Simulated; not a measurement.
## Electronic structure of HgO in real space

```yaml
crystal:
  lattice:
    - [0.00000, 5.87300, 0.00000]
    - [-3.56699, 0.00000, 0.00000]
    - [0.00000, 0.00000, 8.74350]
  atoms:
    - { symbol: Hg, position: [0.12552, 0.87317, 0.66622] }
    - { symbol: Hg, position: [0.62552, 0.37317, 0.66622] }
    - { symbol: Hg, position: [0.37448, 0.37317, 0.33378] }
    - { symbol: Hg, position: [0.87448, 0.87317, 0.33378] }
    - { symbol: Hg, position: [0.00000, 0.25157, 0.00000] }
    - { symbol: Hg, position: [0.50000, 0.75157, 0.00000] }
    - { symbol: O, position: [0.26136, 0.73917, 0.16958] }
    - { symbol: O, position: [0.76136, 0.23917, 0.16958] }
    - { symbol: O, position: [0.23864, 0.23917, 0.83042] }
    - { symbol: O, position: [0.73864, 0.73917, 0.83042] }
    - { symbol: O, position: [0.00000, 0.52374, 0.50000] }
    - { symbol: O, position: [0.50000, 0.02374, 0.50000] }
```

Space group C2; a cell that goes back to a database of computed crystals (as listed there, or changed since), not necessarily the ambient phase; started from the database structure prototype, which need not be the ambient phase; changed on purpose from its base cell (uniaxial y strain -4.9%); computed pressure about 4 GPa in this cell.

Theory: DFT, HSE06, plane waves, PAW.

The density is the valence pseudo-density of a PAW calculation; it isn't the true density close to the nuclei.

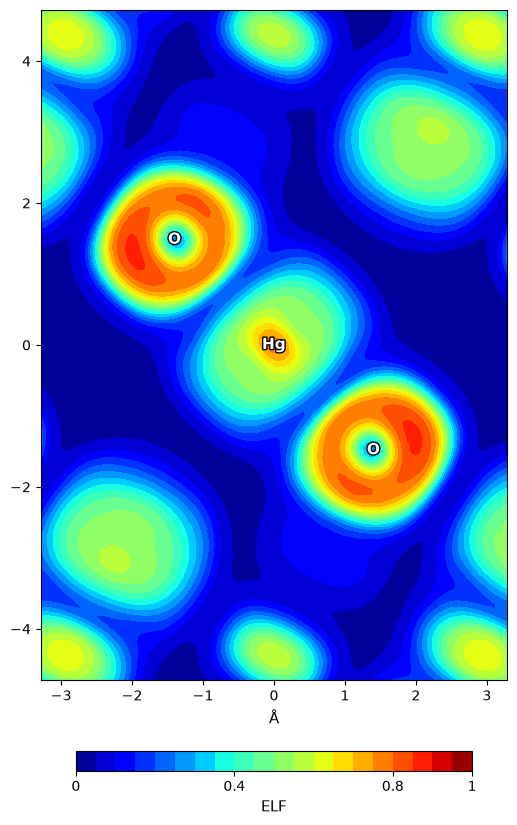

Figure 1. ELF on the (010) plane of the conventional cell.

### Read the bonding off the picture.

The plane passes through Hg and O nuclei.
Atoms just off the plane (Hg, 0.4 Å away and O, 0.8 Å away) can leave unmarked features too.
Hg–O (2.04 Å): the ELF peaks at about 0.80 in the valence shell of O, 0.6 Å from its nucleus, and drops to about 0.20 between the two atoms; no shared electron pair shows on this line.
The ELF also peaks beside O, away from the bonds: lone-pair regions.
The features right at Hg lie inside the PAW spheres, where the map follows smoothed inner orbitals and isn't to be read closely.

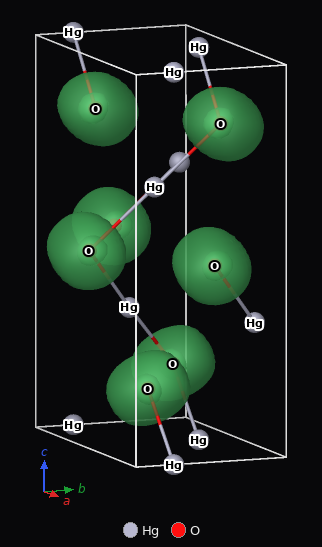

Figure 2. Isosurface of the electron localisation function at 0.65 (green), seen slightly off an axis. Only the valence region is drawn (cores and ρ < 0.01 e/Å³ removed). Sticks mark near contacts.

### Describe the localisation domains.

At this value the surface marks out six regions wrapped around O (the valence shell of each), counted in one cell of 12 atoms. Regions shared between cells count once.

### Metal or insulator at this level of theory?

It is gapped, with a Kohn–Sham gap of 2.2 eV at the computed k-points (the band edges may lie off the mesh, which would make the gap smaller).

Run time: the HSE06 single point behind this (6 atoms in its input) took 2.2 min of wall time on 4 threads of Arm Neoverse V1, with a peak memory of 2.1 GiB. Launch command: `dft run input.yaml --threads 4 --pin off --max-ram 4608MiB --backend cpu --events-out ev --progress --plain --runs-dir out`. The host was shared with other jobs. The program was a development build.
